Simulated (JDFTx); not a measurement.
**Mo: 7 runs along one coordinate**

System: Mo (1 atom in the cell).
Method: Kohn-Sham DFT of a periodic cell, PBE, PseudoDojo-SR-PBE-0.5-standard, no spin polarisation (JDFTx 1.7.0 (patched build)).

The 7 runs differ only in the geometry, by an even scaling of the cell at fixed fractional positions. The structure derives from a Materials Project entry.

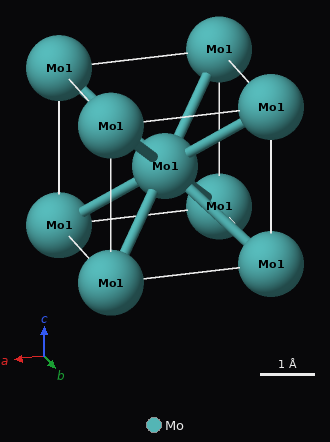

Figure 1. The structure of run 4 (ball-and-stick view of the cell 2 times as large as that of the calculation, set on its symmetry axes, seen at an oblique angle; atoms are numbered from 1 in the order of the input).

**Input of run 4**
```
lattice \
   -2.9929651906     2.9929651906     2.9929651906 \
    2.9929651906    -2.9929651906     2.9929651906 \
    2.9929651906     2.9929651906    -2.9929651906
coords-type Lattice
ion Mo     0.0000000000     0.0000000000     0.0000000000 1

ion-species pseudo/Mo.upf
elec-cutoff 40
elec-ex-corr gga-PBE
kpoint-folding 12 12 12
elec-smearing Fermi 0.0018374661
elec-n-bands 13
electronic-SCF nIterations 100 energyDiffThreshold 1e-08
electronic-minimize nIterations 30 energyDiffThreshold 1e-7
forces-output-coords Cartesian

dump-name run.$VAR
dump End Ecomponents EigStats BandEigs Kpoints Forces Stress
```

Command:
```bash
jdftx -c 1 -i Mo.in -o Mo.out
```

Lattice vectors (Å) and fractional positions of run 4:
```
  -1.583809    1.583809    1.583809
   1.583809   -1.583809    1.583809
   1.583809    1.583809   -1.583809
Mo  0.000000  0.000000  0.000000
```

Run 6 differs from it as follows:
```diff
-   -2.9929651906     2.9929651906     2.9929651906 \
-    2.9929651906    -2.9929651906     2.9929651906 \
-    2.9929651906     2.9929651906    -2.9929651906
+   -3.0323508281     3.0323508281     3.0323508281 \
+    3.0323508281    -3.0323508281     3.0323508281 \
+    3.0323508281     3.0323508281    -3.0323508281
```

**Results, with one run withheld**

| run | volume per atom (Å³) | free energy per atom, from the lowest run given (meV) | pressure (GPa) |
| --- | --- | --- | --- |
| 1 | 14.938 | 42.00 | 16.53 |
| 2 | 15.256 | 15.88 | 9.86 |
| 3 | 15.574 | 2.30 | 3.87 |
| 4 | 15.892 | 0.00 | −1.52 |
| 5 | 16.209 | 7.82 | −6.35 |
| 6 | 16.527 | ? | ? |
| 7 | 16.845 | 49.87 | −14.61 |

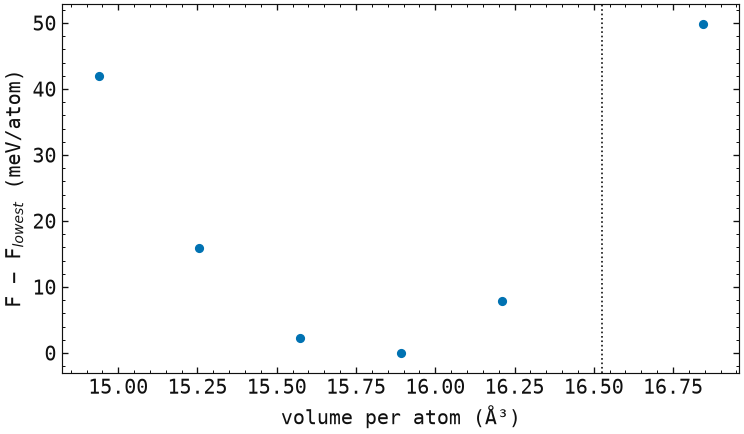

Figure 2. Free energy per atom of the runs given; the dotted line marks run 6.

Fit the runs given and predict run 6.

A cubic polynomial in V^(−2/3) (the Birch–Murnaghan form), fitted to the 6 runs given, misses them by at most 0.01 meV per atom. With x = V^(−2/3) − 0.15905 Å⁻², it reads F = −0.35327 + 546.95 x + 1.1507e+06 x² + 1.0855e+06 x³ (meV per atom). At run 6 it gives 24.74 meV per atom, and the run itself gives 24.76. The slope of the fit gives a pressure −dF/dV of −10.67 GPa there, and the run prints −10.71 GPa. The fit has its minimum at 15.801 Å³ per atom, where V d²F/dV² gives 261 GPa: the bulk modulus at this level, since symmetry fixes the shape and the positions.

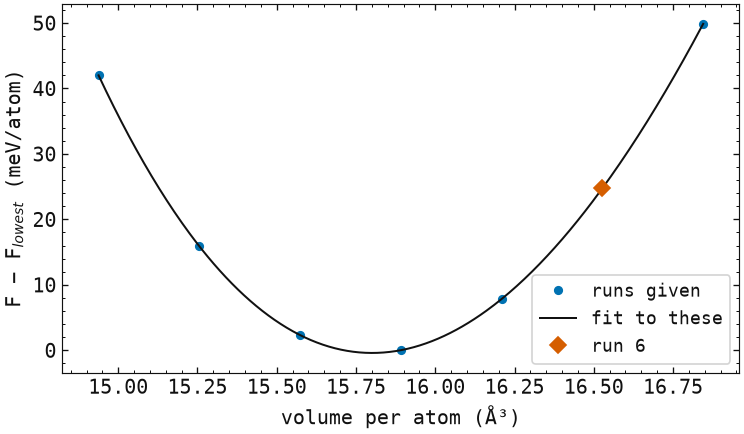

Figure 3. The fit and the withheld run.

**Some lines of the output (run 6)**
```
[...]
unit cell volume = 111.532
     Etot =      -68.4690500654199639
        F =      -68.4691491470591416
	HOMO-LUMO gap: +0.002314
	Optical gap  : +0.018625 at state 59 ( [ +0.250000 +0.333333 -0.333333 ] spin 0 )
```

Time and hardware: 7 timed runs behind this (PBE equation of state) took 24 to 25 s of wall time each (median 24 s), on one thread of Arm Neoverse V1. The hosts were shared with other jobs, which can slow a run.
